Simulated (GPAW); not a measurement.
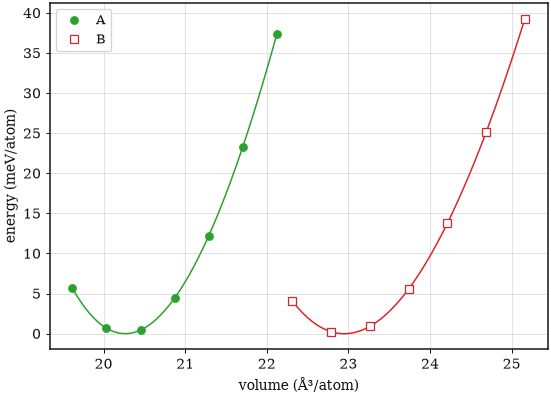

The figure compares two calculations of the energy against volume, each curve from its own zero. The first is for CdSe, space group Fm-3m (No. 225).

The cell holds 2 atoms.

Calculation (GPAW 26.7.0): PAW DFT in plane waves, on a grid or in atomic orbitals, no spin polarisation; energies at scaled volumes of the given cell, shape and fractions fixed, counted from the fit's minimum, third-order Birch-Murnaghan fit. Level: r2SCAN.

- k mesh: 8×8×8
- occupations: Fermi–Dirac
- smearing width: 0.05 eV
- potentials: GPAW PAW data sets (gpaw data 1.2.1)
- wave cutoff: 600 eV
- program settings: basis pw

In the second, Se is replaced by S on all its sites, which gives CdS in the same structure.

### Which of A and B is the second calculation, and what did the change do?

A. The equilibrium volume falls from 22.95 to 20.26 Å³/atom (−12 %) and the bulk modulus rises from 70.3 to 82.9 GPa (+18 %).

For both, limits of the calculation: the fit and the printed pressures may not fully agree, or the minimum may lie near the end of the range.

V0 and the bulk modulus come from third-order Birch–Murnaghan fits.

Of two timed runs behind this (r2SCAN equation of state; inputs of 2 atoms), the shorter needed 6.5 min of wall time and the longer 7.7 min, on one thread of Arm Neoverse V2. The hosts were shared, so the times are rough.
